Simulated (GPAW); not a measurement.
The GPAW input:

```python
from ase import Atoms
from ase.dft.bandgap import bandgap
from ase.io import write
from ase.units import GPa
from gpaw import GPAW, PW

atoms = Atoms(['Si', 'Si', 'Si', 'Si', 'O', 'O', 'O', 'O', 'O', 'O', 'O', 'O'],
              cell=[[5.0690738885, 0.0, 0.0],
                    [-2.5345369442, 4.3899467611, 0.0],
                    [0.0, 0.0, 8.55848854]],
              scaled_positions=[[0.3333333333, 0.6666666667, 0.4371258],
                                [0.3333333333, 0.6666666667, 0.0628742],
                                [0.6666666667, 0.3333333333, 0.5628742],
                                [0.6666666667, 0.3333333333, 0.9371258],
                                [0.421258745, 0.0, 0.0],
                                [0.3333333333, 0.6666666667, 0.25],
                                [0.6666666667, 0.3333333333, 0.75],
                                [0.0, 0.578741255, 0.5],
                                [0.578741255, 0.578741255, 0.0],
                                [0.578741255, 0.0, 0.5],
                                [0.421258745, 0.421258745, 0.5],
                                [0.0, 0.421258745, 0.0]],
              pbc=True)

calc = GPAW(mode=PW(800),
            xc='MGGA_X_R2SCAN+MGGA_C_R2SCAN',
            kpts={'size': (4, 4, 2), 'gamma': True},
            occupations={'name': 'fermi-dirac', 'width': 0.05},
            nbands=56,
            convergence={'density': 1e-05, 'energy': 1e-05},
            maxiter=150,
            txt='gpaw.txt')
atoms.calc = calc
energy = atoms.get_potential_energy()
forces = atoms.get_forces()
stress = atoms.get_stress()
calc.write('gs.gpw')
write('result.traj', atoms)
print(f'Energy: {energy:.6f} eV')
print('Forces (eV/A):')
print(forces.round(4))
print('Stress (GPa):', (stress / GPa).round(3))
print('Fermi level:', round(calc.get_fermi_level(), 4), 'eV')
print(f'Gap: {bandgap(calc)[0]:.4f} eV, direct: {bandgap(calc, direct=True)[0]:.4f} eV')

path = atoms.cell.bandpath('GMKGALHA,LM,KH', npoints=80, eps=1e-4)
bs_calc = calc.fixed_density(kpts=path, symmetry='off', nbands=90,
                             convergence={'bands': 'CBM+6.0', 'eigenstates': 1e-6}, txt='bands.txt')
bs = bs_calc.band_structure()
bs.write('bs.json')
print(f'Gap on the path: {bandgap(bs_calc)[0]:.4f} eV')
```

System: SiO₂, space group P6_322 (No. 182), 12 atoms in the cell.

GPAW; r2SCAN, GPAW PAW data sets (gpaw-data 1.2.1), no spin polarisation, no spin-orbit coupling, 4×4×2 k mesh, 800 eV cutoff.

What does the calculation give for the electronic structure? The path is Γ–M–K–Γ–A–L–H–A|L–M|K–H.

The material is gapped. The gap along this path is 6.21 eV, from the valence-band top between Γ and A to the conduction-band bottom at Γ; the smallest direct gap, between Γ and A, is only slightly larger at 6.25 eV. At M the top valence band lies only 0.04 eV lower. The top valence band spans 0.6 eV and the lowest conduction band 3.2 eV. The direct gaps are 9.41 eV at L, 9.97 eV at H and 6.27 eV at Γ.

The PAW data sets were made with another functional. LDA, GGA and most meta-GGA functionals understate gaps. The usual form of SiO2 is α-quartz.

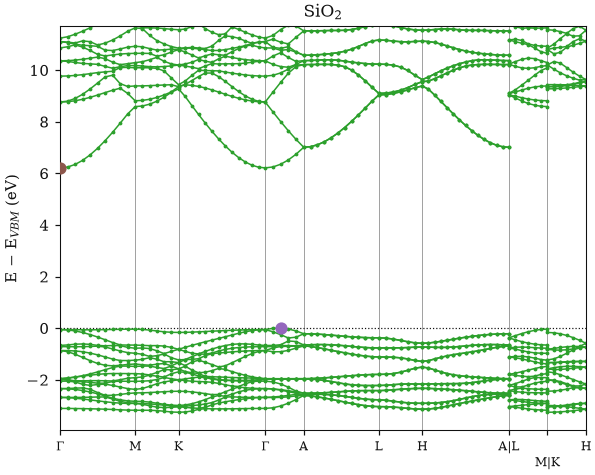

Band structure. Energies are counted from the top of the valence band.

A run of the r2SCAN band structure behind this (12 atoms in its input) took 14 min on one thread of AMD EPYC 9R45 (Zen 5). The host was shared with other jobs.
